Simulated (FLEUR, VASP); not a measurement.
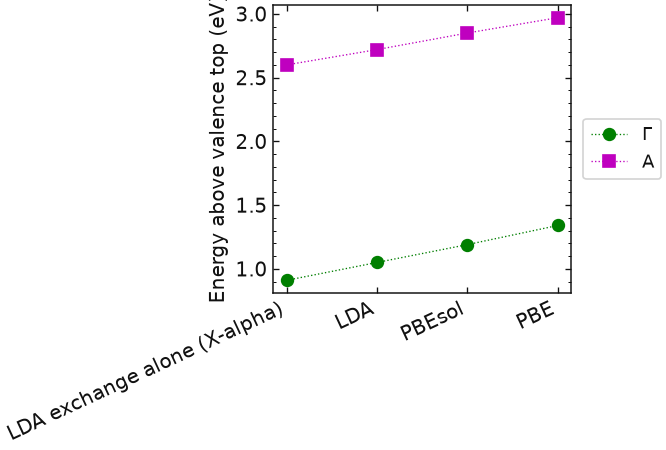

Lowest conduction level at each named k point, counted from the valence-band top at Γ, by several methods on one cell of wurtzite CdS, space group P6_3mc, 4 atoms in the cell, volume scaled by a factor 0.94; a = 4.065 Å, c = 6.599 Å (hexagonal axes). All runs are without spin-orbit coupling and carry no moments.

```csv
method,program,Γ (eV),A (eV)
LDA exchange alone (X-alpha),FLEUR,0.91,2.60
LDA,FLEUR,1.05,2.72
PBEsol,FLEUR,1.19,2.85
PBE,FLEUR,1.34,2.97
```

Estimate the r2SCAN values. It was run as: r2SCAN, VASP PAW PBE potentials, release 64 (Cd, S), 7×7×4 k mesh, 520 eV cutoff, Fermi-Dirac smearing of 0.05 eV (VASP).

Answer. A meta-GGA of this kind opens the gap over the LDA and GGA values shown, the highest of which is 1.34 eV (PBE) at Γ. r2SCAN gives 1.81 eV at Γ and 3.44 eV at A, which is +0.47 eV from PBE at Γ.

How do the methods rank at Γ?

Answer. From low to high: LDA exchange alone (X-alpha) 0.91, LDA 1.05, PBEsol 1.19, PBE 1.34, r2SCAN 1.81 eV.

Do the methods agree on which of these conduction levels is lowest?

Answer. Yes: all put it at Γ.

Settings. LDA exchange alone (X-alpha): all-electron, 7×7×4 k mesh, Fermi-Dirac smearing of 0.05 eV (FLEUR MaX-R8.1 (patched build s14)). LDA: all-electron, 7×7×4 k mesh, Fermi-Dirac smearing of 0.05 eV (FLEUR MaX-R8.1 (later development tree)). PBEsol: all-electron, 7×7×4 k mesh, Fermi-Dirac smearing of 0.05 eV (FLEUR MaX-R8.1 (later development tree)). PBE: all-electron, 7×7×4 k mesh, Fermi-Dirac smearing of 0.05 eV (FLEUR MaX-R8.1 (later development tree)).

These are five of the 9 methods that were run on this cell. The runs come from different programs, which adds differences of its own. LDA, GGA and most meta-GGA functionals understate gaps. r2SCAN: the PAW data sets were made with another functional.

Wall times: Xalpha equation of state in FLEUR, 2.5 min on one thread; PBEsol equation of state in FLEUR, 9.9 min on 4 MPI ranks; LDA equation of state in FLEUR, 21 min on one thread; PBE equation of state in FLEUR, 24 min on one thread. They ran on various AMD EPYC, Arm Neoverse and Intel Xeon processors. The hosts were shared, so the times are rough.
